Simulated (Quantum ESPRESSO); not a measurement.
## Electronic-structure run of Hf (part 2 of 2)

Hf (2 atoms in the cell); Kohn-Sham DFT of a periodic cell, PBE, PseudoDojo 0.4.1 SR PBE standard, no spin polarisation (Quantum ESPRESSO 7.5); cutoff 789.13 eV, 10×10×5 k-mesh, fermi-dirac of 0.05 eV. The structure derives from an entry of the Crystallography Open Database.

Geometry of the input (Å; fractional positions):
```
3.1967  0.0000  0.0000
-1.5983  2.7684  0.0000
0.0000  0.0000  5.0578
Hf 0.6667  0.3333  0.7500
Hf 0.3333  0.6667  0.2500
```

### Log, continued
```
   -47.2846 -47.2627 -16.1401 -15.8723 -15.6383 -15.6383 -15.5988 -15.5988
     8.5849   9.8327  14.5873  15.0826  15.5958  15.5958  15.8715  15.8715
    18.9027  18.9027  19.8353

          k = 0.0000 0.1155 0.0000 (  2275 PWs)   bands (ev):

   -47.3041 -47.2362 -16.4008 -15.7368 -15.7005 -15.6117 -15.5703 -15.5618
     7.5368  11.2037  14.8628  15.1697  16.0908  16.2913  16.5826  16.8985
    16.9119  16.9938  20.1905

          k = 0.0000 0.1155 0.1264 (  2262 PWs)   bands (ev):

   -47.2977 -47.2427 -16.3295 -15.7222 -15.6894 -15.6874 -15.5877 -15.5752
     7.8895  10.9865  14.4222  15.1938  15.8303  15.8717  16.2590  16.5740
    17.6648  17.7166  20.2208

          k = 0.0000 0.1155 0.2528 (  2267 PWs)   bands (ev):

   -47.2808 -47.2598 -16.1388 -15.8950 -15.6801 -15.6529 -15.6294 -15.6101
     8.8532  10.1010  14.2994  14.9238  15.3913  15.8082  15.8174  16.0918
    18.8006  18.8702  19.8234

          k = 0.0000 0.2309 0.0000 (  2267 PWs)   bands (ev):

   -47.2908 -47.2317 -16.3285 -15.8797 -15.7564 -15.7462 -15.6063 -15.5828
     8.3731  11.9302  14.0166  14.3584  15.6542  16.3555  16.4331  16.9236
    17.2911  17.6772  20.5906

          k = 0.0000 0.2309 0.1264 (  2256 PWs)   bands (ev):

   -47.2852 -47.2374 -16.2805 -15.8582 -15.8149 -15.7308 -15.6223 -15.5986
     8.6874  11.7231  13.6571  14.4599  15.5362  16.0254  16.2574  17.1270
    17.7689  17.8336  20.4571

          k = 0.0000 0.2309 0.2528 (  2250 PWs)   bands (ev):

   -47.2705 -47.2522 -16.1509 -15.9810 -15.7696 -15.6903 -15.6824 -15.6398
     9.5625  10.7660  13.7986  14.4615  15.0749  15.5841  16.3111  16.6887
    18.7266  18.9033  19.8014

          k = 0.0000 0.3464 0.0000 (  2241 PWs)   bands (ev):

   -47.2731 -47.2273 -16.2246 -16.0561 -15.9259 -15.7999 -15.6650 -15.6108
     9.5480  12.3768  13.1756  13.9545  15.4083  15.8929  15.9008  18.2232
    18.3073  18.8457  20.8972

          k = 0.0000 0.3464 0.1264 (  2250 PWs)   bands (ev):

   -47.2688 -47.2317 -16.2396 -16.0155 -15.9507 -15.7822 -15.6660 -15.6292
     9.7671  12.2174  13.0651  14.0612  15.1361  15.9111  16.0954  18.1634
    18.4706  18.7202  20.6328

          k = 0.0000 0.3464 0.2528 (  2253 PWs)   bands (ev):

   -47.2573 -47.2432 -16.2126 -16.1200 -15.8262 -15.7354 -15.7134 -15.6770
    10.4014  11.3438  13.4995  14.0663  14.9776  15.4449  16.6476  17.4457
    19.1547  19.1817  19.9506

          k = 0.0000 0.4619 0.0000 (  2232 PWs)   bands (ev):

   -47.2569 -47.2256 -16.1981 -16.1160 -16.0566 -15.8418 -15.7369 -15.6344
    10.6964  12.1206  12.5982  13.8394  15.5420  15.5933  15.9792  19.7466
    19.7538  20.1398  21.0566

          k = 0.0000 0.4619 0.1264 (  2250 PWs)   bands (ev):

   -47.2539 -47.2286 -16.2747 -16.1314 -15.9806 -15.8224 -15.7174 -15.6546
    10.6997  12.0132  12.8734  13.7348  15.5556  15.8288  15.9187  19.3539
    19.6805  19.8917  20.8356

          k = 0.0000 0.4619 0.2528 (  2247 PWs)   bands (ev):

   -47.2461 -47.2364 -16.3004 -16.2402 -15.8270 -15.7712 -15.7310 -15.7071
    10.9206  11.4769  13.3995  13.8499  15.4063  15.6686  16.6590  17.9287
    19.8529  20.1485  20.5004

          k = 0.0000-0.5774 0.0000 (  2256 PWs)   bands (ev):

   -47.2495 -47.2262 -16.2519 -16.1053 -16.0598 -15.8574 -15.7790 -15.6437
    11.2650  11.8748  12.3952  13.8074  15.4168  15.4902  16.2991  20.5231
    21.0339  21.1026  21.5609

          k = 0.0000-0.5774 0.1264 (  2258 PWs)   bands (ev):

   -47.2473 -47.2284 -16.3096 -16.1758 -15.9590 -15.8374 -15.7468 -15.6645
    11.0331  11.8623  13.0255  13.3929  15.7253  15.8932  15.9650  19.7925
    20.6358  20.9930  21.2710

          k = 0.0000-0.5774 0.2528 (  2248 PWs)   bands (ev):

   -47.2414 -47.2342 -16.3400 -16.2862 -15.8179 -15.7847 -15.7394 -15.7186
    11.0372  11.4716  13.4206  13.7188  15.6073  16.0059  16.6265  18.0444
    20.7399  20.7952  20.8232

          k = 0.1000 0.1732 0.0000 (  2255 PWs)   bands (ev):

   -47.2950 -47.2330 -16.3517 -15.8217 -15.7688 -15.6805 -15.5943 -15.5855
     8.1074  11.7351  14.2742  14.5252  15.8429  16.2850  16.6856  16.8033
    16.9319  17.5254  20.4048

          k = 0.1000 0.1732 0.1264 (  2259 PWs)   bands (ev):

   -47.2891 -47.2390 -16.2950 -15.7986 -15.7948 -15.7141 -15.6065 -15.6003
     8.4364  11.5210  13.8657  14.6201  15.6897  16.0248  16.2200  16.9259
    17.5365  17.8984  20.3370

          k = 0.1000 0.1732 0.2528 (  2258 PWs)   bands (ev):

   -47.2737 -47.2545 -16.1434 -15.9494 -15.7395 -15.6987 -15.6515 -15.6375
     9.3474  10.5783  13.9264  14.6056  15.1273  15.6215  16.1984  16.4842
    18.6228  18.9910  19.7363

          k = 0.1000 0.2887 0.0000 (  2244 PWs)   bands (ev):

   -47.2795 -47.2286 -16.2631 -15.9678 -15.8961 -15.7607 -15.6421 -15.6228
     9.1333  12.4751  13.4953  13.8666  15.3752  15.6744  16.3946  17.5738
    17.8161  18.6420  20.6481

          k = 0.1000 0.2887 0.1264 (  2255 PWs)   bands (ev):

   -47.2746 -47.2335 -16.2449 -15.9547 -15.9017 -15.7736 -15.6494 -15.6308
     9.4016  12.2805  13.2386  13.9913  15.2779  15.7838  16.1779  17.5169
    18.1570  18.6440  20.4498

          k = 0.1000 0.2887 0.2528 (  2253 PWs)   bands (ev):

   -47.2619 -47.2462 -16.1772 -16.0619 -15.8078 -15.7557 -15.6887 -15.6677
    10.1613  11.2603  13.6018  14.1471  14.8843  15.3364  16.5350  17.1042
    18.8182  19.2600  19.7890

          k = 0.1000 0.4041 0.0000 (  2245 PWs)   bands (ev):

   -47.2622 -47.2258 -16.1540 -16.1257 -16.0109 -15.8367 -15.7102 -15.6568
    10.3567  12.5110  12.8369  13.7306  15.3284  15.6073  15.9005  18.5676
    19.2110  20.0269  20.8195

          k = 0.1000 0.4041 0.1264 (  2258 PWs)   bands (ev):

   -47.2588 -47.2293 -16.2352 -16.0888 -15.9715 -15.8305 -15.7042 -15.6626
    10.4858  12.3457  12.9105  13.8651  15.0888  15.7258  15.9103  18.3890
    19.4523  19.5460  20.7555

          k = 0.1000 0.4041 0.2528 (  2245 PWs)   bands (ev):

   -47.2497 -47.2384 -16.2505 -16.1858 -15.8472 -15.7901 -15.7323 -15.6844
    10.9110  11.6236  13.4663  13.9987  14.9182  15.2125  16.5932  17.6107
    19.4540  19.8528  20.5088

          k = 0.1000 0.5196 0.0000 (  2267 PWs)   bands (ev):

   -47.2496 -47.2261 -16.2231 -16.0809 -16.0609 -15.8811 -15.7778 -15.6776
    11.3154  12.1797  12.4708  13.6902  15.2565  15.5116  16.2484  19.8596
    20.2760  20.8930  21.3770

          k = 0.1000 0.5196 0.1264 (  2250 PWs)   bands (ev):

   -47.2473 -47.2284 -16.2815 -16.1542 -15.9698 -15.8512 -15.7557 -15.6851
    11.1641  12.1312  12.9515  13.5072  15.2695  15.6062  16.2539  19.3987
    19.9804  20.5696  21.3817

          k = 0.1000 0.5196 0.2528 (  2249 PWs)   bands (ev):

   -47.2415 -47.2342 -16.3130 -16.2618 -15.8690 -15.7966 -15.7559 -15.6951
    11.2239  11.6843  13.4651  13.8923  15.0197  15.4675  16.8218  17.9256
    19.9586  20.6539  21.0884

          k = 0.2000 0.3464 0.0000 (  2265 PWs)   bands (ev):

   -47.2642 -47.2260 -16.1676 -16.0483 -16.0318 -15.8180 -15.7010 -15.6948
    10.2586  12.9815  13.0890  13.3116  15.1475  15.3784  16.0598  18.0930
    19.0390  20.0177  20.6169

          k = 0.2000 0.3464 0.1264 (  2253 PWs)   bands (ev):

   -47.2606 -47.2296 -16.2113 -16.0747 -15.9398 -15.8536 -15.7114 -15.6696
    10.4412  12.6084  13.2636  13.4462  15.0726  15.6044  15.6723  17.9968
    19.4307  19.4609  20.6951

          k = 0.2000 0.3464 0.2528 (  2254 PWs)   bands (ev):

   -47.2510 -47.2392 -16.2178 -16.1550 -15.8474 -15.8334 -15.7287 -15.6763
    10.9764  11.7844  13.6791  13.7837  14.7613  14.9598  16.3375  17.3731
    19.4339  19.8509  20.5607

          k = 0.2000 0.4619 0.0000 (  2247 PWs)   bands (ev):

   -47.2496 -47.2260 -16.1541 -16.0627 -16.0590 -15.9046 -15.7760 -15.7521
    11.4424  12.6115  12.8306  13.3861  14.9615  15.5764  16.0131  18.9139
    19.8315  20.5853  21.2932

          k = 0.2000 0.4619 0.1264 (  2253 PWs)   bands (ev):

   -47.2474 -47.2283 -16.2137 -16.1393 -15.9664 -15.8955 -15.7783 -15.7116
    11.4616  12.5012  12.9968  13.6151  14.9458  15.1286  16.0959  18.7272
    19.5751  20.4872  21.5179

          k = 0.2000 0.4619 0.2528 (  2249 PWs)   bands (ev):

   -47.2415 -47.2342 -16.2558 -16.2187 -15.9303 -15.8705 -15.7389 -15.6844
    11.6503  12.0780  13.5188  14.0871  14.4535  14.7385  16.4978  17.5251
    19.7128  20.8450  21.3649

          k = 0.2000 0.5774 0.0000 (  2268 PWs)   bands (ev):

   -47.2423 -47.2278 -16.1939 -16.0506 -16.0009 -15.9581 -15.8263 -15.7724
    12.0360  12.4764  12.6560  13.3831  15.0243  15.2675  16.4777  19.6952
    20.1962  20.5699  21.0275

          k = 0.2000 0.5774 0.1264 (  2252 PWs)   bands (ev):

   -47.2409 -47.2292 -16.2359 -16.1310 -16.0167 -15.8498 -15.8298 -15.7342
    11.8002  12.6872  13.0554  13.2239  14.8640  15.1401  16.5185  19.2507
    19.7226  20.6668  21.0832

          k = 0.2000 0.5774 0.2528 (  2249 PWs)   bands (ev):

   -47.2373 -47.2328 -16.2740 -16.2360 -15.9658 -15.8900 -15.7329 -15.6909
    11.8268  12.2433  13.5782  13.9760  14.3014  14.7666  16.8645  17.7409
    19.8974  20.3213  21.9667

          k = 0.3000 0.5196 0.0000 (  2233 PWs)   bands (ev):

   -47.2385 -47.2295 -16.1525 -16.0415 -15.9803 -15.9660 -15.8568 -15.8447
    12.4336  12.5076  13.0570  13.1126  14.9005  15.1692  16.5454  19.4946
    19.8399  20.4233  20.7316

          k = 0.3000 0.5196 0.1264 (  2253 PWs)   bands (ev):

   -47.2376 -47.2304 -16.1543 -16.1508 -16.0539 -15.8884 -15.8236 -15.7657
    12.4422  12.5445  13.1667  13.2362  14.7629  14.8291  16.5330  19.1106
    19.6262  20.4624  20.7736

          k = 0.3000 0.5196 0.2528 (  2255 PWs)   bands (ev):

   -47.2354 -47.2326 -16.2259 -16.2138 -16.0268 -15.9484 -15.7187 -15.6949
    12.4837  12.5533  13.3645  13.5346  14.3215  14.5722  16.7388  17.6113
    19.7289  20.0673  22.1656

     the Fermi energy is    14.6119 ev

!    total energy              =    -225.65593681 Ry
     estimated scf accuracy    <          1.1E-10 Ry
     smearing contrib. (-TS)   =      -0.00081251 Ry
     internal energy E=F+TS    =    -225.65512430 Ry

     The total energy is F=E-TS. E is the sum of the following terms:
     one-electron contribution =     -40.79861684 Ry
     hartree contribution      =      28.32630938 Ry
     xc contribution           =     -57.01345039 Ry
     ewald contribution        =    -156.16936644 Ry

     convergence has been achieved in   7 iterations

     Forces acting on atoms (cartesian axes, Ry/au):

     atom    1 type  1   force =     0.00000000    0.00000000    0.00000000
     atom    2 type  1   force =     0.00000000    0.00000000    0.00000000

     Total force =     0.000000     Total SCF correction =     0.000000

     Computing stress (Cartesian axis) and pressure

          total   stress  (Ry/bohr**3)                   (kbar)     P=        6.40
   0.00005185  -0.00000000   0.00000000            7.63       -0.00        0.00
  -0.00000000   0.00005185   0.00000000           -0.00        7.63        0.00
   0.00000000   0.00000000   0.00002672            0.00        0.00        3.93

=------------------------------------------------------------------------------=
   JOB DONE.
=------------------------------------------------------------------------------=
```

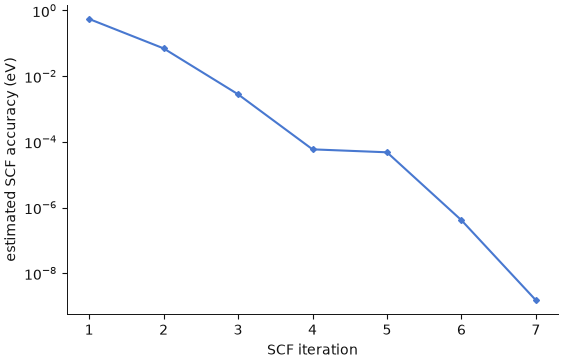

Fig. 1: Convergence of the self-consistent field: estimated SCF accuracy against the iteration. The field takes 7 iterations in all.

Timing: the PBE band structure behind this (2 atoms in its input) needed 39 s of wall time on one thread of Arm Neoverse V2. The host was shared, so the time is rough.
